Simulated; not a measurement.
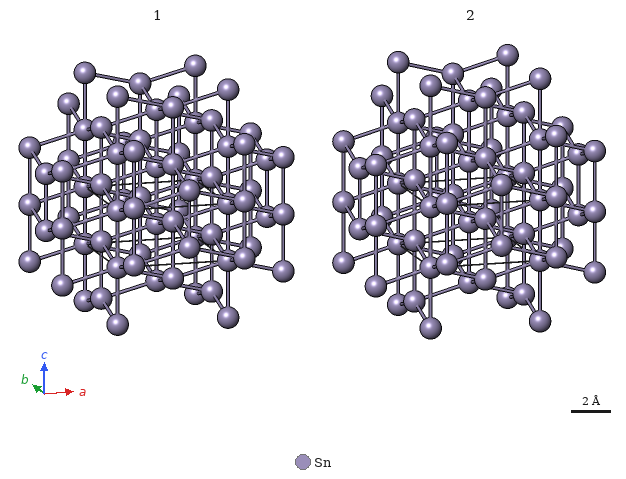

Two geometries of crystalline Sn (set up in I4_1/amd), drawn at one scale. One is the start of a relaxation, the other its converged end. The picture is a ball-and-stick view of the conventional cell (2 times the calculation's cell), repeated 1 × 1 × 2 with one cell outlined, seen slightly off an axis. Lengths and directions refer to the drawn axes.

Method: Kohn-Sham DFT of a periodic cell, PBEsol0, built-in PAW. (plane-wave cutoff 420 eV; k-point mesh 5 × 5 × 5; occupations fermi-dirac; smearing width 0.05 eV; no spin polarisation; cell and atoms relaxed; force threshold 0.01 eV/Å; at most 40 steps)

Which geometry has the lower energy?

Answer. Structure 1 is the relaxed one. The run lets cell and atoms move. Over 3 accepted moves (5 points after the start) the energy falls by 48.9 meV per atom. All forces vanish by symmetry, so only the cell relaxes. Pressure: −2.34 GPa at the start and −0.02 GPa at the end. The line search rejected the trial step at point 2 of the run, counted from 0. The SCF was repeated once at an unchanged geometry on a basis and grid sized afresh for the cell, which shifted the energy by 0.2 meV per atom at most. No atom moves by more than 0.005 Å relative to the cell. The drawn cell changes as follows: a = b 5.880 → 5.935 Å (+0.9 %), c 3.199 → 3.007 Å (−6.0 %); the volume changes by −4.2 %. Near-neighbour distances that change, for instance: Sn–Sn 3.199 → 3.007 Å, Sn–Sn 3.047 → 3.061 Å. The space group stays I4_1/amd (No. 141). Cost: 9.3 min on 2 threads of Intel(R) Xeon(R) Processor @ 2.50GHz (Skylake/Cascade Lake) (shared host), peak memory 1.1 GiB.
